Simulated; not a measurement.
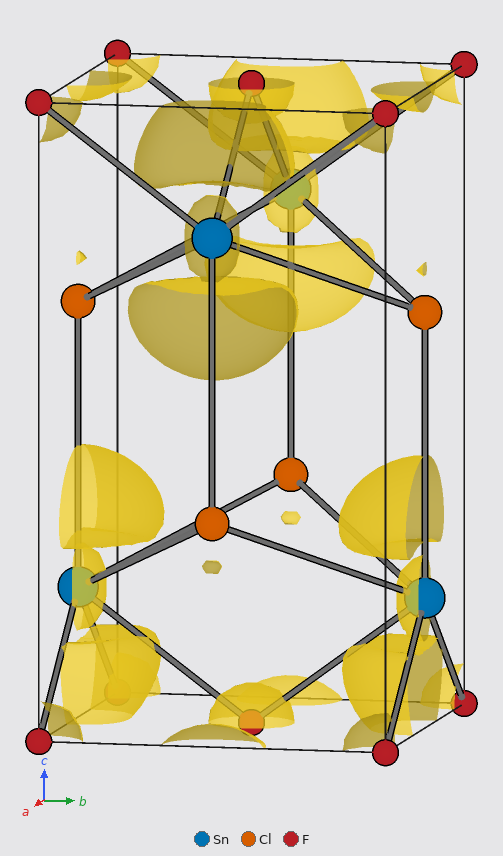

Figure. SnClF. Density of the Kohn–Sham states from +2.5 to +3.1 eV about the valence-band maximum (the bottom of the conduction band), scaled to one electron a cell: yellow surface at 0.02 1/Å³, in the conventional cell seen slightly off an axis.

Space group P4/nmm; not relaxed (largest force 0.4 eV/Å); the calculation finds a residual pressure of about −6 GPa at this fixed cell. The cell comes from a database of computed structures, not from a measurement.

Level of theory: DFT LDA, scalar-relativistic, plane waves, PAW.

Core electrons are frozen (PAW), so the fields are smoothed inside the atomic spheres.

```
Sn Cl F
1.0
     4.05498    0.00000    0.00000
     0.00000    4.05498    0.00000
     0.00000    0.00000    7.36387
Sn Cl F
2 2 2
Direct
  0.00000 0.50000 0.79639
  0.50000 0.00000 0.20361
  0.50000 0.00000 0.65063
  0.00000 0.50000 0.34937
  0.50000 0.50000 0.00000
  0.00000 0.00000 0.00000
```

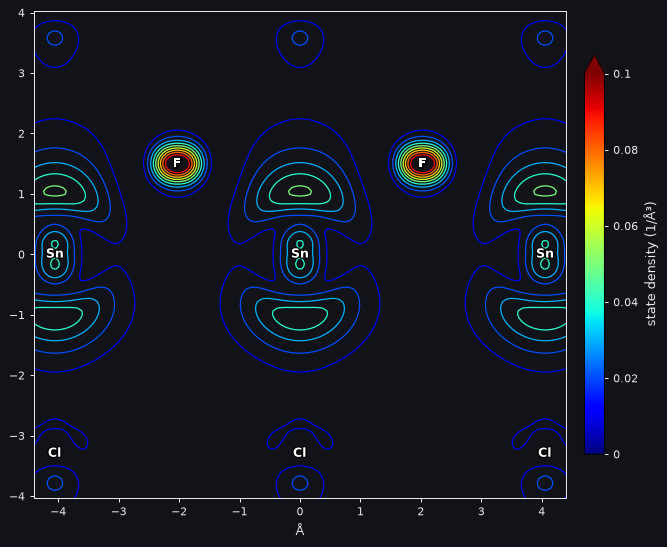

The same field as a map on the (010) plane of the conventional cell.

Q: Which atoms and orbitals make up these states?

A: Löwdin projections on the PAW files' atomic orbitals give Sn 5p (85 %).
In space (atomic cells sized by Bader volumes) the density divides as Sn about 55 %, Cl about 25 % and F about 20 %. The two measures disagree here: the projection uses a minimal set of atomic orbitals, while the spatial cells share out diffuse density by volume.

The run took 7.1 s on 2 threads of Arm Neoverse N1, on a shared host, peak memory 0.4 GiB.
